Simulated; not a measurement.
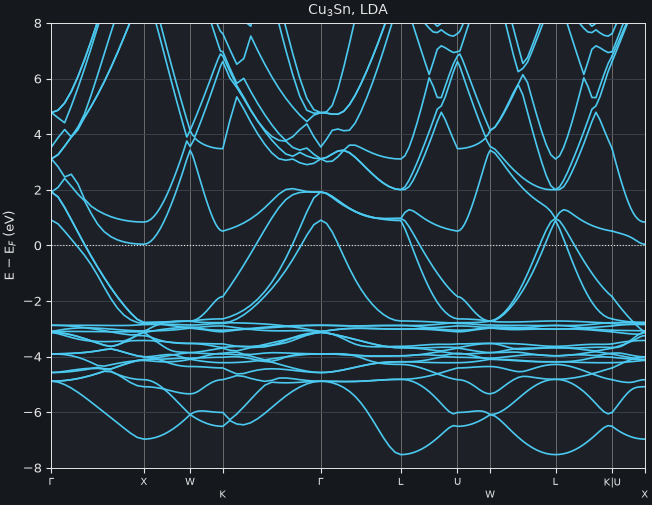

Band structure. Energies are counted from the Fermi level.

### Which Bravais lattice do the labels of the path belong to?

A face-centred cubic lattice: the path Γ–X–W–K–Γ–L–U–W–L–K|U–X runs through the special points of its Brillouin zone.

System: Cu3Sn, space group Fm-3m, 4 atoms in the primitive cell; cubic a = 6.166 Å.

Computed with an electronic-structure code: LDA, built-in PAW, no spin polarisation, no spin-orbit coupling, 4×4×4 k mesh, 420 eV cutoff, Fermi-Dirac smearing of 0.05 eV.

### Metal, semiconductor or insulator?

A metal: 3 bands cross the Fermi level along this path.

### Which levels at W lie nearest to the Fermi level?

At W the nearest levels lie 2.72 eV below and 3.42 eV above the Fermi level.

The k mesh is coarse (spacing up to 0.44 Å⁻¹), so the values aren't converged. Spin-orbit coupling is left out, which matters for Sn. The PAW data sets were made with another functional. The cell is at −11 GPa in this functional. The cell comes from a database of computed structures, and whether it is the stable form of this composition wasn't checked.

The LDA band structure behind this (4 atoms in its input) took 8.5 s on 2 threads of Arm Neoverse V1, with a peak memory of 0.43 GiB. Launch command: `dft run input.yaml --threads 2 --pin off --max-ram 5632MiB --backend cpu --events-out ev --progress --plain --runs-dir out`. The host was shared with other jobs. The program was a development build.
